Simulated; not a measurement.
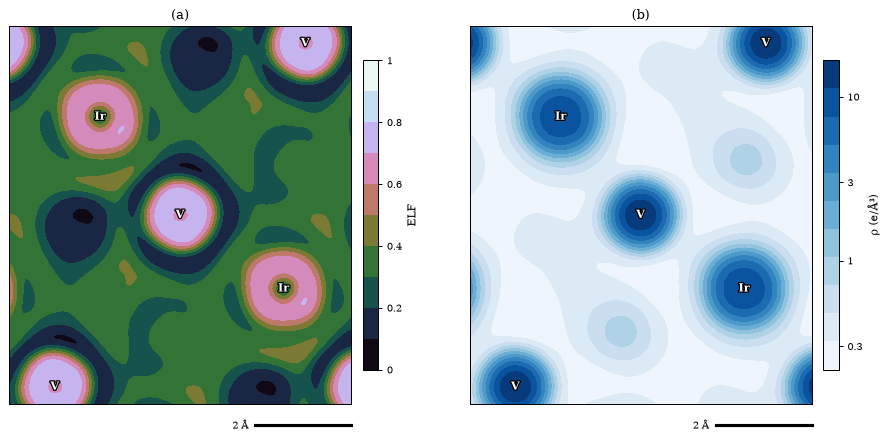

Figure. VIr. (a) ELF; (b) valence pseudo-density on the (111) plane of the conventional cell.

Space group Cmmm; started from the VIr prototype; computed pressure about −7 GPa in this cell.

All numbers below come from DFT PBEsol, spin-orbit coupling, plane waves, PAW.

In a PAW calculation such maps are meaningful between the atoms, not at the nuclei.

**What does the map show?**

The section cuts through V and Ir sites. V–Ir (2.65 Å): ρ at the midpoint is about 0.41 e/Å³; the ELF is about 0.35 at the midpoint. Between the atoms the lowest density in this plane is 0.22 e/Å³. The features right at V and Ir lie inside the PAW spheres, where the map follows smoothed inner orbitals and isn't to be read closely.

**Metal or insulator at this level of theory?**

It is gapless in this calculation (a metal or semimetal).

The PBEsol single point with spin-orbit coupling behind this (4 atoms in its input) took 2.1 min on 4 threads of Arm Neoverse V1, with a peak memory of 1.5 GiB. The host was shared, so the time is rough. The program was a development build.
